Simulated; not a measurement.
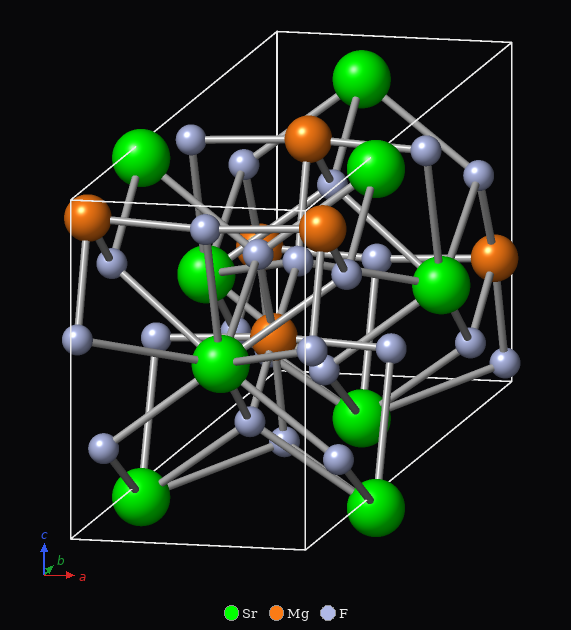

The crystal in a ball-and-stick representation, seen slightly off an axis. The parallelepiped is the conventional unit cell. Cell: a = 3.91 Å, b = 14.39 Å, c = 5.60 Å, α = 90.00°, β = 90.00°, γ = 90.00°.

Where the cell comes from: a measured structure from the Crystallography Open Database, scaled to 98.0 % of the listed volume. No relaxation was applied. The program was used for an electronic-structure calculation on it.

### Caption:

Chemical formula SrMgF$_{4}$. The atoms follow space group Cmc2_1 (No. 36); the Bravais lattice is base-centred orthorhombic. The cell has 24 atoms, namely 4 Sr, 4 Mg, 16 F. Each Sr has nine F at about 2.4 to 2.9 Å. Around each Mg lie six F in a distorted octahedral arrangement at about 1.9 to 2.0 Å. Neighbours within bonding distance: F 3 to 4 (mean 3.8). With all bonds counted the structure is a three-dimensional framework. Leaving out the bonds to Sr, what remains is MgF4 layers parallel to (010).

Setup: DFT, PAW plane waves, r2SCAN; plane waves up to 500 eV, k-points about 0.24 Å⁻¹ apart, Fermi-Dirac smearing of 0.1 eV, no spin polarisation.

### What is the electronic character?

An insulator at this level, with a gap of 7.81 eV on the k-mesh.

### Give the Bader charge of each element.

Sr +1.74 e; Mg +1.79 e; F -0.88 e.

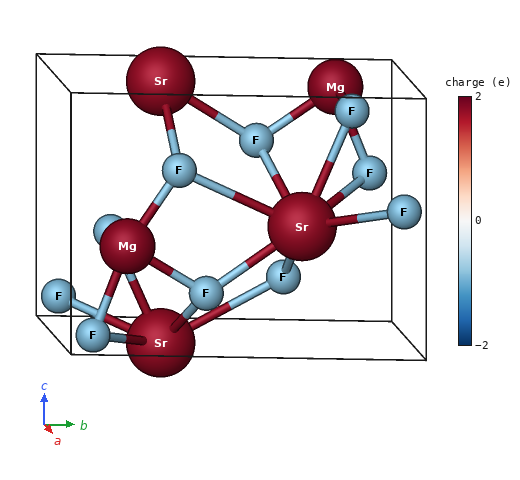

The atoms coloured by those charges. The run's cell of 12 atoms is drawn, so axes and origin can differ from the first picture.

### Does this geometry sit at a stationary point of the energy?

No. The largest force is 0.25 eV/Å, on F. The pressure is 1.4 GPa, so the cell would expand.

Timing: the run behind this (12 atoms in its input) took 3.3 min of wall time on one thread (processor not recorded). The program was a development build.
